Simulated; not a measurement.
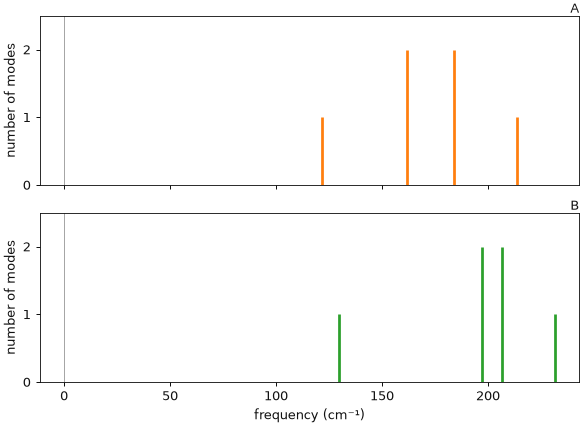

The figure compares two calculations of the zone-centre optical phonon frequencies (the three acoustic modes are left out). The first is for Ti, space group P6/mmm (No. 191).

Structure:
```yaml
crystal:
  lattice:
    - [4.55465, 0.00000, 0.00000]
    - [-2.27733, 3.94444, 0.00000]
    - [0.00000, 0.00000, 2.81377]
  atoms:
    - { symbol: Ti, position: [0.00000, 0.00000, 0.00000] }
    - { symbol: Ti, position: [0.33333, 0.66667, 0.50000] }
    - { symbol: Ti, position: [0.66667, 0.33333, 0.50000] }
```

Method: harmonic phonon frequencies at the zone centre with atoms at rest in the given cell, without the long-range term of polar modes, the three translations left out, imaginary frequencies are negative; plane waves with PAW datasets, Γ-centred k mesh. Level: PBEsol, no spin polarisation.

```tsv
setting	value
wave cutoff	420 eV
k mesh	12×12×14
occupations	Fermi–Dirac
smearing width	0.15 eV
volume relative to the relaxed cell	1.02
phonon method	linear response
```

In the second, the cell is compressed by 7.1 % in volume, to 15.65 Å³/atom, with its shape relaxed.

Which of A and B is the second calculation, and what did the change do?

Answer. B. The highest mode rises from 213.5 to 231.5 cm⁻¹ (+8.4 %) and the lowest optical mode rises from 121.7 to 129.8 cm⁻¹ (+6.7 %). The shift of the highest mode amounts to a Grüneisen parameter of 1.10.

For 16.85 Å³/atom, limits of the calculation: bands taken in; lies under the reference phase in this functional; metal sensitive to the k mesh.

For 15.65 Å³/atom, limits of the calculation: metal sensitive to the k mesh.

Run times: of two timed runs behind this (PBEsol phonon), the shorter took 2.2 min of wall time and the longer 2.3 min, on one thread of Intel Xeon Platinum 8488C (Sapphire Rapids). Launch command: `dft run input.yaml --threads 1 --pin off --max-ram 3072MiB --backend cpu --events-out ev --progress --plain --runs-dir out`. The hosts were shared, and the program was a development build.
